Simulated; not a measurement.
Take the following structure.

```cif
data_structure
_symmetry_space_group_name_H-M 'P 1'
_symmetry_Int_Tables_number 1
_cell_length_a 5.7103
_cell_length_b 5.7103
_cell_length_c 24.0567
_cell_angle_alpha 90.000
_cell_angle_beta 90.000
_cell_angle_gamma 90.000
_cell_volume 784.42
loop_
_atom_site_label
_atom_site_type_symbol
_atom_site_fract_x
_atom_site_fract_y
_atom_site_fract_z
_atom_site_occupancy
Ti1 Ti 0.25000 0.25000 0.32353 1
Ti2 Ti 0.25000 0.75000 0.32353 1
Ti3 Ti 0.75000 0.25000 0.32353 1
Ti4 Ti 0.75000 0.75000 0.32353 1
Ti5 Ti 0.50000 0.50000 0.40746 1
Ti6 Ti 0.50000 0.00000 0.40746 1
Ti7 Ti 0.00000 0.50000 0.40746 1
Ti8 Ti 0.00000 0.00000 0.40746 1
Ti9 Ti 0.75232 0.74996 0.49446 1
Ti10 Ti 0.75321 0.25002 0.49605 1
Ti11 Ti 0.24782 0.74996 0.49450 1
Ti12 Ti 0.24670 0.25000 0.49610 1
Ti13 Ti 0.99977 0.99851 0.57707 1
Ti14 Ti 0.99994 0.50122 0.57707 1
Ti15 Ti 0.50009 0.99746 0.57331 1
Ti16 Ti 0.50027 0.50280 0.57334 1
O1 O 0.00082 0.24997 0.65321 1
H1 H 0.14359 0.24903 0.67611 1
H2 H 0.85913 0.24936 0.67647 1
```

**Characterise the structure given above.**

The structure is one of Ti₁₆H₂O. The cell holds 19 atoms (16 Ti, 2 H, 1 O), Z = 1.

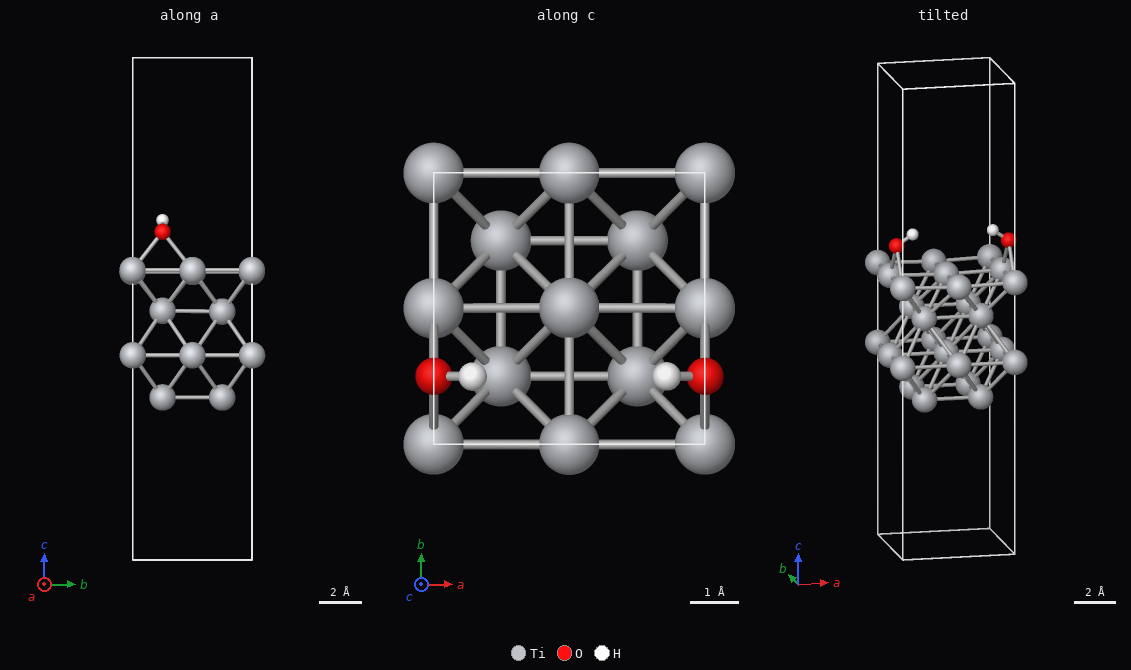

We look at a ball-and-stick model of the crystal along the a axis, along the c axis and slightly off an axis. Lines trace the edges of the simulation cell. Colours: titanium light grey, hydrogen white, oxygen red.

Source of the structure: a structure based on an entry of the Crystallography Open Database, from which, or from its relaxed cell, a slab was cut and an adsorbate added. Earlier steps of the study may have refined or changed the cell and positions. An electronic-structure calculation with the program was run on it.

Timing: the PBE+D3(BJ) single point behind this (19 atoms in its input) took 33 s (wall time) on 4 threads of Arm Neoverse V1, with a peak memory of 2.1 GiB. Command: `dft run input.yaml --threads 4 --pin off --max-ram 10240MiB --backend cpu --events-out ev --progress --plain --runs-dir out`. The host was shared, and the program was a development build.
